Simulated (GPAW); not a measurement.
System: zincblende MgSe, space group F-43m, 2 atoms in the primitive cell.

```cif
data_structure
_symmetry_space_group_name_H-M 'P 1'
_symmetry_Int_Tables_number 1
_cell_length_a 4.1987
_cell_length_b 4.1987
_cell_length_c 4.1987
_cell_angle_alpha 60.000
_cell_angle_beta 60.000
_cell_angle_gamma 60.000
_cell_volume 52.34
loop_
_atom_site_label
_atom_site_type_symbol
_atom_site_fract_x
_atom_site_fract_y
_atom_site_fract_z
_atom_site_occupancy
Se1 Se 0.75000 0.75000 0.75000 1
Mg1 Mg 0.00000 0.00000 0.00000 1
```

Computed with GPAW 26.7.0: PBEsol, PAW data sets generated in the run's folder for this functional, no spin polarisation, no spin-orbit coupling, 8×8×8 k mesh, 800 eV cutoff, Fermi-Dirac smearing of 0.05 eV.

What will the band structure look like? The path is Γ–X–W–K–Γ–L–U–W–L–K|U–X.

The material is gapped. The gap along this path is 2.53 eV and direct: both edges lie at Γ. Three bands meet at the valence-band top at Γ: it is triply degenerate (spin aside). The top valence band spans 1.4 eV and the lowest conduction band 3.0 eV. The direct gaps are 6.51 eV at W, 4.41 eV at X and 2.53 eV at Γ.

Spin-orbit coupling is left out, which matters for Se. LDA, GGA and most meta-GGA functionals understate gaps. The usual form of MgSe is rocksalt.

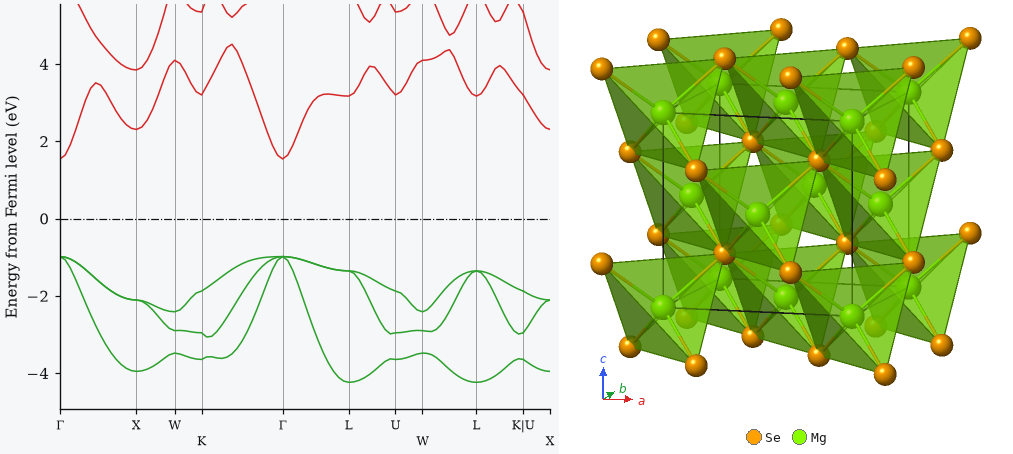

Band structure, beside the structure. Energies are counted from the Fermi level.

Run time: the PBEsol band structure behind this (2 atoms in its input) took 65 s of wall time on one thread of Intel Xeon Platinum 8488C (Sapphire Rapids). The host was shared, so the time is rough.
